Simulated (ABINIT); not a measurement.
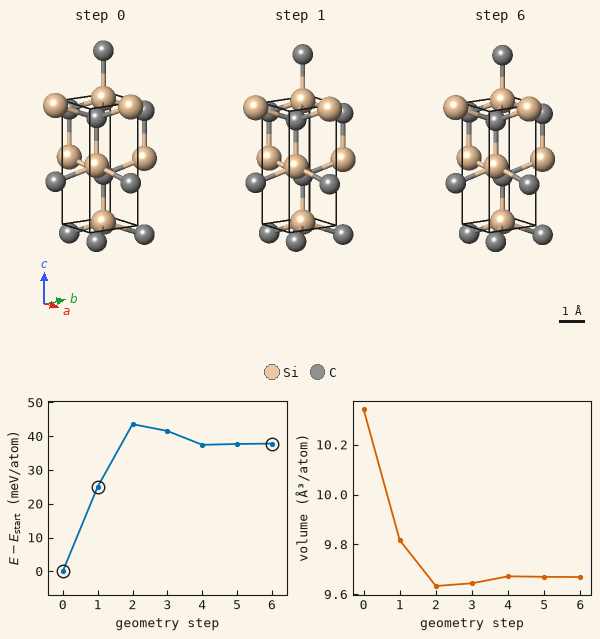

Frames of a relaxation of crystalline SiC (set up in P6_3mc), marked on the history of the run. Style: ball-and-stick. Shown: the cell of the calculation, slightly off an axis.

The run lets cell and atoms move.

All numbers below come from Kohn-Sham DFT of a periodic cell, PBE, JTH PAW PBE v2.0 (ABINIT 10.8.3).

The input:
```
# Pseudopotentials
pp_dirpath "./"
pseudos "Si.GGA_PBE-JTH.xml, C.GGA_PBE-JTH.xml"

# Structure
acell 3.076 3.076 5.048 Angstrom
rprim
     1.0000000000     0.0000000000     0.0000000000
    -0.5000000000     0.8660254038     0.0000000000
     0.0000000000     0.0000000000     1.0000000000
ntypat 2
znucl 14 6
natom 4
typat 1 1 2 2
xred
     0.6666666667     0.3333333333     0.5000000000
     0.3333333333     0.6666666667     0.0000000000
     0.6666666667     0.3333333333     0.8850000000
     0.3333333333     0.6666666667     0.3850000000
chkprim 0
chksymtnons 0
tolsym 1.0e-6

# Plane-wave basis
ecut 19.0
pawecutdg 38.0
pawxcdev 0
pawovlp -1

# k points
kptopt 1
ngkpt 10 10 5
nshiftk 1
shiftk 0.0 0.0 0.0

# Exchange and correlation
ixc 11

# Bands and occupations
nband 12
occopt 3
tsmear 0.05 eV

# SCF cycle
nstep 100
tolvrs 1.0e-9

# Output
iomode 3
prtwf 0
prtden 0
prteig 0
prtebands 0

# Relaxation
ionmov 2
ntime 60
tolmxf 5.0e-5
optcell 2
dilatmx 1.08
ecutsm 0.5
strtarget 3*-6.797862e-04 3*0.0
```

Command:
```bash
abinit run.abi > log 2>&1
```

What happens along the run?

Over 6 geometry steps the energy rises by 37.8 meV per atom. With the target pressure of 20 GPa, the enthalpy E + pV changes by −46.1 meV per atom. The largest force component goes from 0.74 to under 0.0001 eV/Å. Pressure: 3.13 GPa at the start and 20.00 GPa at the end. The largest moves relative to the cell, 0.023 Å, are those of Si and C atoms. By element the largest moves are Si 0.023 Å, C 0.023 Å. The volume changes by −6.5 %, with a = b 3.076 → 3.008 Å (−2.2 %), c 5.048 → 4.934 Å (−2.3 %). Among the contacts that change: C–Si 1.943 → 1.854 Å, C–Si 1.868 → 1.842 Å. The space group stays P6_3mc (No. 186). From step 0 to 1: volume −5.1 %, energy +25.0 meV per atom. From step 1 to 6: Si and C atoms move most (0.02 Å), volume −1.5 %, energy +12.8 meV per atom.

Cost: the PBE cell relaxation behind this (4 atoms in its input) took 2.3 min on one thread of Arm Neoverse V1. The host was shared with other jobs, which can slow a run.
